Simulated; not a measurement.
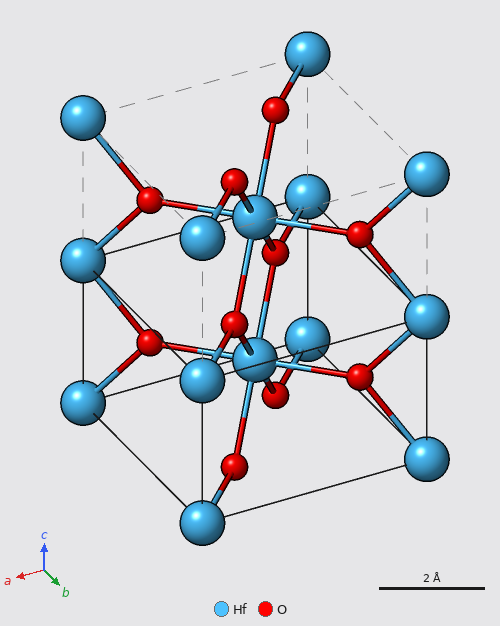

The crystal in a ball-and-stick representation, seen from a general direction. Solid lines give the conventional unit cell, repeated here 1×1×2 times. Cell: a = 4.880 Å, b = 4.880 Å, c = 3.238 Å, α = 90.00°, β = 90.00°, γ = 90.00°.

- The structure is one of HfO2.
- It takes space group P4_2/mnm (No. 136) on a primitive tetragonal lattice.
- The arrangement is known as rutile.
- In the cell are 2 Hf, 4 O, which makes 2 formula units.
- Hf is coordinated by six O in a distorted octahedral arrangement at about 2.1 Å. The O atoms are each bonded to three Hf at about 2.1 Å. Some metal-metal contacts may not be counted.
- The bonds build a three-dimensional framework.

It goes back to a structure listed in the Materials Project. Earlier steps of the study may have refined or changed the cell and positions. It went into a calculation with the program.

Run time: the PBE single point behind this (6 atoms in its input) took 11 s of wall time on one thread of Arm Neoverse V1, with a peak memory of 0.41 GiB. The host was shared, and the program was a development build.
